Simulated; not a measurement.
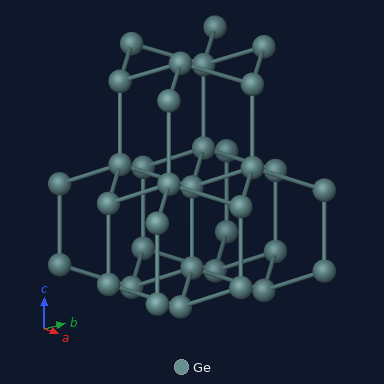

System: Ge on a slab of content Ge. The picture shows the clean slab (repeated in the plane, vacuum cut away).

Starting cell:
```yaml
crystal:
  lattice:
    - [4.01340, 0.00000, 0.00000]
    - [-2.00670, 3.47570, 0.00000]
    - [0.00000, 0.00000, 24.37300]
  atoms:
    - { symbol: Ge, position: [0.33333, 0.66667, 0.34875] }
    - { symbol: Ge, position: [0.00000, 0.00000, 0.38236] }
    - { symbol: Ge, position: [0.00000, 0.00000, 0.48319] }
    - { symbol: Ge, position: [0.66667, 0.33333, 0.51675] }
    - { symbol: Ge, position: [0.66667, 0.33333, 0.62059] }
    - { symbol: Ge, position: [0.33333, 0.66667, 0.65236] }
```

One of the inputs:
```
crystal:
  lattice:
    - [4.013369413, 0.0, 0.0]
    - [-2.0066847065, 3.4756798664, 0.0]
    - [0.0, 0.0, 26.3730304083]
  atoms:
    - { symbol: Ge, position: [0.3333333333, 0.6666666667, 0.3222989496] }
    - { symbol: Ge, position: [0.0, 0.0, 0.3533619556] }
    - { symbol: Ge, position: [0.0, 0.0, 0.4465509735] }
    - { symbol: Ge, position: [0.6666666667, 0.3333333333, 0.4775620885] }
    - { symbol: Ge, position: [0.6666666667, 0.3333333333, 0.5735282236] }
    - { symbol: Ge, position: [0.3333333333, 0.6666666667, 0.6028842569] }
    - { symbol: Ge, position: [0.0, 0.0, 0.6271514719] }
basis:
  ecutwfc: 420
kpoints:
  mp_grid: { grid: [9, 9, 1] }
hamiltonian:
  xc: pbesol
scf:
  occupations: { method: gaussian, width: 0.1 }
output:
  forces: true
  eigenvalues: true
  write_density: true
  write_potential: true
  elf: true
  volumetric_format: npy
relax:
  adjacent_minimum: "off"
  f_tol: 0.03
  max_steps: 70
  constraints: [{ sites: [0, 1, 2] }]
efield:
  axis: 3
  dipole_correction: true
  ramp_width: 0.04
```

Command:
```bash
dft run input.yaml --threads 2 --pin off --max-ram 5120MiB --backend cpu --events-out ev --progress --plain --runs-dir out
```

How it was computed, with an electronic-structure code: adsorption at several starting sites on a slab cut from the named crystal, one adsorbate a surface cell, the lower planes held, the adsorption energy counts from the clean slab and the free, spin-polarised adsorbate, negative where bound, plane waves with PAW datasets, Γ-centred k mesh. Level: PBEsol, no spin polarisation.

```
                   setting             value
           crystal formula                Ge
crystal space group number               227
            Miller index h                 1
            Miller index k                 1
            Miller index l                 1
                 top plane                Ge
              bottom plane                Ge
                    planes                 6
              surface cell            (1, 1)
     slab thickness as cut            7.37 Å
                    vacuum              17 Å
              surface area          13.95 Å²
               wave cutoff            420 eV
                    k mesh             9×9×1
               occupations          Gaussian
            smearing width            0.1 eV
                  boundary  dipole corrected
                 adsorbate                Ge
```

Sites are named by a rule of distances and placed in fractions of the cell vectors a and b; the slab's top layers relax too; key: 1 = top site at (0.33, 0.67); 2 = hollow site at (0.00, 0.00); 3 = bridge site at (0.00, 0.50).

Describe the result: the adsorption energy of each starting site.

The adsorbate slid sideways from no. 3 (by 1.1 Å). Among these starts the lowest is no. 3, at −3.554 eV; the next, no. 2, is 0.071 eV higher.

```csv
starting site,adsorption energy (eV),height over highest slab atom (Å),lateral move (Å),dipole change (e Å)
no. 1,-3.253,2.473,0.00,-0.036
no. 2,-3.483,1.188,0.00,0.040
no. 3,-3.554,1.419,1.14,0.064
```

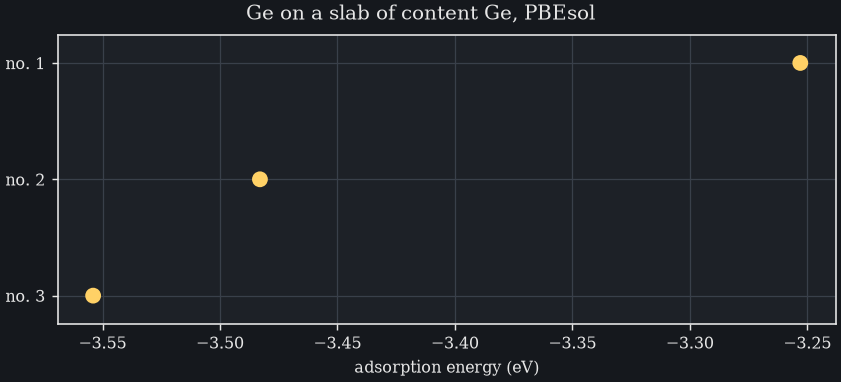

Limits of the calculation: xc potential rough in thin density.

Time and hardware: 4 timed runs behind this (PBEsol relaxation; inputs of 6 to 7 atoms) needed 16 s to 2.6 min of wall time each, on 2 threads of Intel Xeon 6975P-C (Granite Rapids). The hosts were shared, so the times are rough. The program was a development build.
